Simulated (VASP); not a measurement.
# Cd: 7 runs along one coordinate

System: Cd (1 atom in the cell).
Method: Kohn-Sham DFT of a periodic cell, PBE, VASP PAW PBE potentials, recommended, no spin polarisation (VASP 6.6.1).

The 7 runs differ only in the geometry, by an even scaling of the cell at fixed fractional positions. The structure derives from a Materials Project entry.

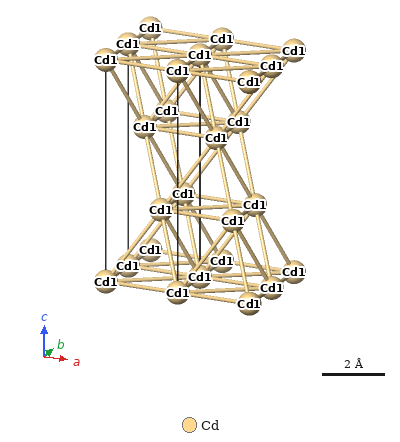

Figure 1. The structure of run 4 (ball-and-stick view of the cell 3 times as large as that of the calculation, set on its symmetry axes, repeated 2 × 2 × 1, seen slightly off an axis; atoms are numbered from 1 in the order of the input).

**INCAR of run 4**
```
PREC     = Accurate       # precision mode
ENCUT    = 520            # plane-wave cutoff, eV
EDIFF    = 1E-7           # SCF threshold, eV
ISMEAR   = -1             # smearing method
SIGMA    = 0.05           # smearing width, eV
LREAL    = F              # projectors in reciprocal space
LASPH    = T              # aspherical terms in the spheres
NELM     = 60             # most SCF steps
ALGO     = Normal         # electronic algorithm
ISIF     = 2              # what is computed and relaxed
LWAVE    = F              # write WAVECAR
LCHARG   = F              # write CHGCAR
GGA      = PE             # functional
NBANDS   = 12             # bands
```

**KPOINTS of run 4**
```
Automatic mesh
0
Gamma
  10 10 10
```

**POSCAR of run 4**
```
Cd
1.0
    1.6080291515      0.9283960635      2.4492874100
   -1.6080291515      0.9283960635      2.4492874100
    0.0000000000     -1.8567921270      2.4492874100
Cd
1
Direct
    0.0000000000      0.0000000000      0.0000000000
```

Command:
```bash
cat potpaw_PBE.64/Cd/POTCAR > POTCAR
mpirun -np 1 vasp_std > vasp.out
```

Run 5 has the same physical settings and fractional positions; its lattice vectors (Å) are:
```
   1.618679    0.934545    2.465508
  -1.618679    0.934545    2.465508
   0.000000   -1.869089    2.465508
```

**Results, with one run withheld**

| run | volume per atom (Å³) | free energy per atom, from the lowest run given (meV) | pressure (GPa) |
| --- | --- | --- | --- |
| 1 | 20.623 | 42.12 | 6.34 |
| 2 | 21.062 | 26.82 | 4.85 |
| 3 | 21.500 | 15.37 | 3.52 |
| 4 | 21.939 | 7.34 | 2.35 |
| 5 | 22.378 | ? | ? |
| 6 | 22.817 | 0.00 | 0.39 |
| 7 | 23.255 | 0.02 | −0.41 |

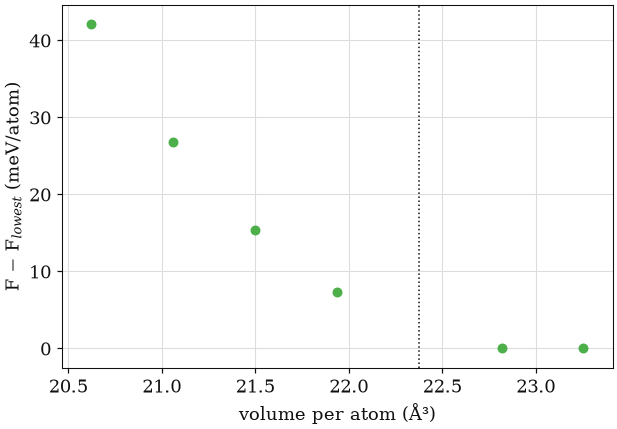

Figure 2. Free energy per atom of the runs given; the dotted line marks run 5.

Estimate the energy of run 5 from the others.

A cubic polynomial in V^(−2/3) (the Birch–Murnaghan form), fitted to the 6 runs given, misses them by at most 0.01 meV per atom. With x = V^(−2/3) − 0.12801 Å⁻², it reads F = 8.9743 + 4194.1 x + 4.8746e+05 x² + 2.6365e+06 x³ (meV per atom). At run 5 it gives 2.33 meV per atom, and the run itself gives 2.33. The slope of the fit gives a pressure −dF/dV of 1.32 GPa there, and the run prints 1.31 GPa. The fit has its minimum at 23.028 Å³ per atom, where V d²F/dV² gives 42.7 GPa. Cell shape and fractional positions are held, so this is the stiffness under even scaling; the relaxed bulk modulus wasn't computed.

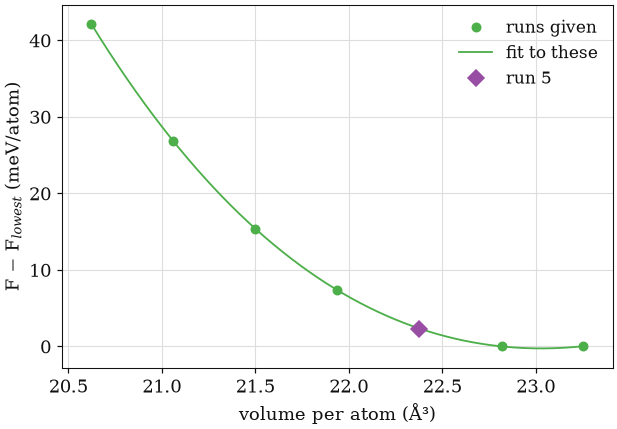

Figure 3. The fit and the withheld run.

**OSZICAR and lines of OUTCAR (run 5)**
```
N       E                     dE             d eps       ncg     rms          rms(c)
DAV:   1     0.696669643857E+02    0.69667E+02   -0.69830E+03  2984   0.994E+02
DAV:   2     0.491107301468E+00   -0.69176E+02   -0.65302E+02  2980   0.235E+02
DAV:   3    -0.782950717893E+00   -0.12741E+01   -0.12735E+01  3332   0.359E+01
DAV:   4    -0.784556372798E+00   -0.16057E-02   -0.16056E-02  3060   0.125E+00
DAV:   5    -0.784560132787E+00   -0.37600E-05   -0.37601E-05  3360   0.610E-02    0.288E+00
DAV:   6    -0.743179107904E+00    0.41381E-01   -0.11432E-01  3312   0.426E+00    0.234E+00
DAV:   7    -0.741523277614E+00    0.16558E-02   -0.10613E-02  3300   0.107E+00    0.117E+00
DAV:   8    -0.741790626644E+00   -0.26735E-03   -0.14268E-03  2972   0.504E-01    0.579E-02
DAV:   9    -0.741822707280E+00   -0.32081E-04   -0.13360E-05  3304   0.347E-02    0.116E-02
DAV:  10    -0.741827902916E+00   -0.51956E-05   -0.40181E-06  2980   0.220E-02    0.126E-03
DAV:  11    -0.741827836922E+00    0.65995E-07   -0.12595E-08  2204   0.118E-03
   1 F= -.74182784E+00 E0= -.74081608E+00  d E =-.202351E-02
[... from OUTCAR:]
  free energy    TOTEN  =        -0.74182784 eV
  energy without entropy =       -0.73980433  energy(sigma->0) =       -0.74081608
 E-fermi :   2.6663     XC(G=0): -10.8519     alpha+bet : -6.5733
  free  energy   TOTEN  =        -0.7418278369 eV
  energy  without entropy=       -0.7398043305  energy(sigma->0) =       -0.74081608
```

Wall times: PBE single point, 9.6 s; PBE equation of state (6 runs), 11 to 17 s each. They ran on one MPI rank of Intel Xeon Platinum 8488C (Sapphire Rapids). Each time covers all that its run computed. The hosts were shared with other jobs.
